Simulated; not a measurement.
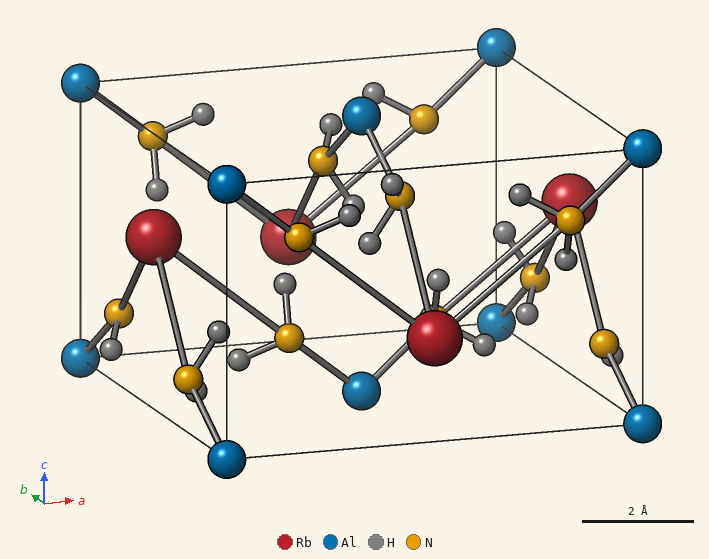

Structure drawing (ball-and-stick), viewed slightly off an axis. Thin lines show the conventional unit cell, with boundary atoms drawn in all their periodic places.

Treated as bonds: Al–N up to 2.38 Å, H–N up to 1.32 Å, N–Rb up to 3.78 Å (cut-off distances).

The composition is RbAlH8N4.

To which atoms is each N bonded?

Answer. Two H, one Rb and one Al (about 1.0 Å to H, 3.3 Å to Rb, 1.9 Å to Al).

What is the topology of the bonding, in broad terms?

Answer. The bonds build RbAlH8N4 layers parallel to (001).

Origin of the cell: a structure listed in the Materials Project. Earlier steps of the study may have refined or changed the cell and positions. It went into a calculation with the program.

Timing: a run of the calculation behind this (28 atoms in its input) needed 52 s of wall time on one thread of Intel Xeon 6975P-C (Granite Rapids). The host was shared, so the time is rough. The program was a development build.
